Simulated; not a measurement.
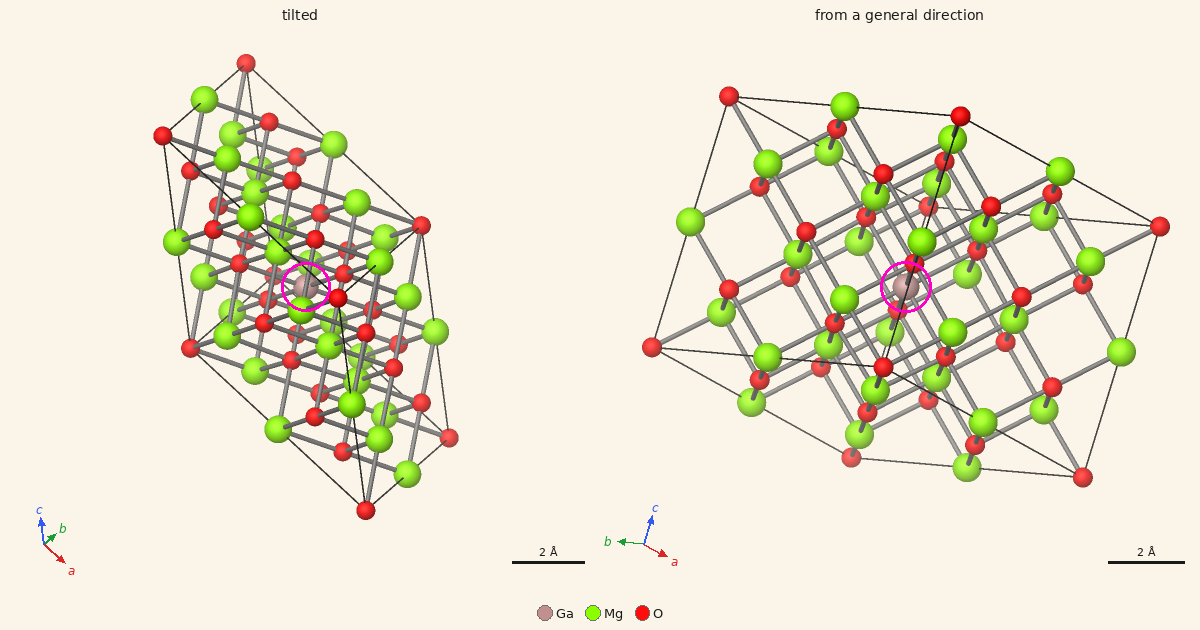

Crystal structure, ball-and-stick style, seen slightly off an axis and from a general direction. The supercell is outlined; an atom on or near a face, edge or corner is repeated at each equivalent position. The host is MgO, in a cell of 32 sites, and the cell is neutral. A ring marks the defect's site.

Q: Describe the defect.

A: Gallium on a magnesium site (a substitutional impurity). It is bonded to six O in an octahedral arrangement at about 2.2 Å.

The calculation used an electronic-structure code, DFT PBEsol, scalar-relativistic, plane waves, PAW, with a 420 eV plane-wave basis, a 2×2×2 k-point grid, Gaussian smearing of 0.02 eV, collinear spins.

Q: Does the defect carry a magnetic moment?

A: Yes, 1.0 μB in the cell.

The atoms were relaxed in the host's cell with DFT PBEsol, scalar-relativistic, plane waves, PAW.

The PBEsol relaxation behind this (32 atoms in its input) took 20 s of wall time on 8 threads of Arm Neoverse V1, with a peak memory of 1.1 GiB. The machine was shared with other jobs. The program was a development build.
